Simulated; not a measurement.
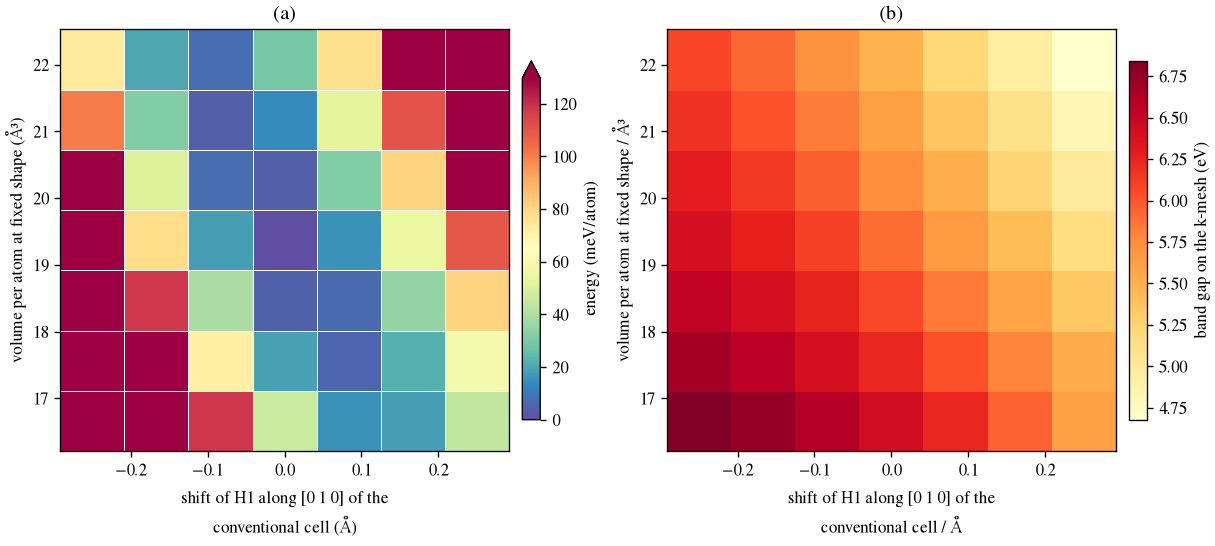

HCl (Cmc2_1, No. 36; 4 atoms in the cell). The energy is mapped over a free internal coordinate and the cell. First axis: shift of H1 along [0 1 0] of the conventional cell, Cartesian (0 −1 0), its symmetry partners moved as symmetry demands (measured in the relaxed cell). Second axis: volume per atom at fixed shape. Nothing is relaxed (all other coordinates fixed). The scan uses a 7 × 7 grid. Points are written as (first, second). Energies are in meV/atom, from the lowest grid point. The calculation used DFT PBE+D3(BJ), scalar-relativistic, plane waves, PAW. Settings: cutoff 520 eV, k-mesh 6×6×6, gaussian smearing 0.05 eV, no spin polarisation.

Panel (a) is the energy and panel (b) the computed band gap on the k-mesh on the same grid.

The picture shows one coloured cell a grid point, one colour for all values above the top of the scale.

**How does the band gap on the k-mesh vary over the map, and what is it at the lowest grid point?**

It runs from 4.68 eV at (0.250 Å, 22.08 Å³) to 6.84 eV at (−0.250 Å, 16.66 Å³). At the lowest grid point, (0.000 Å, 19.37 Å³), it is 5.90 eV.

The run behind this (4 atoms in its input) took 5.6 min of wall time on one thread of Arm Neoverse V1. Launch command: `dft run input.yaml --threads 1 --pin off --max-ram 2048MiB --backend cpu --events-out ev --progress --plain --runs-dir out`. The host was shared, and the program was a development build.
